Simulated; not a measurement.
Convergence test: the k-point mesh is varied and all else is held.
The run: Mo (Fm-3m, 1 atom in the cell), by DFT, PBE, all-electron LAPW, scalar-relativistic; cutoff 246.56 eV, Fermi–Dirac smearing of 0.08 eV.
ΔE is the free energy less its value at the densest setting, 24×24×24.
Dashed lines or grey bands mark the tolerance: 1 meV/atom and 0.1 GPa.
Values: 5×5×5, 8×8×8, 13×13×13 and 24×24×24.

### How do the results converge (to 1 meV/atom and 0.1 GPa)?

The free energy at the last setting but one, 13×13×13, is still more than 1 meV/atom from the densest setting's value, so the scan doesn't show it converged. It is off by −12 meV/atom at 5×5×5, +11 meV/atom at 8×8×8 and −3.1 meV/atom at 13×13×13. The pressure at the last setting but one, 13×13×13, is still more than 0.1 GPa from the densest setting's value, so the scan doesn't show it converged. The closer agreement at 8×8×8 is by chance. It is −5.10 GPa at 5×5×5, −4.48 GPa at 8×8×8, −4.83 GPa at 13×13×13 and −4.56 GPa at 24×24×24. The energy doesn't approach its limit from one side: k-point sampling isn't variational.

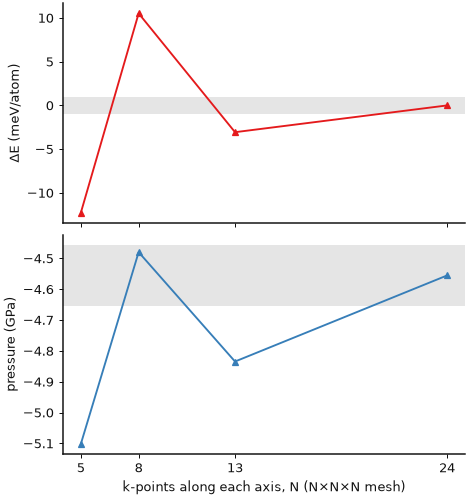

Timing: 4 timed runs behind this needed 1.7 to 36 s of wall time each, on one thread (processor not recorded). The program was a development build.
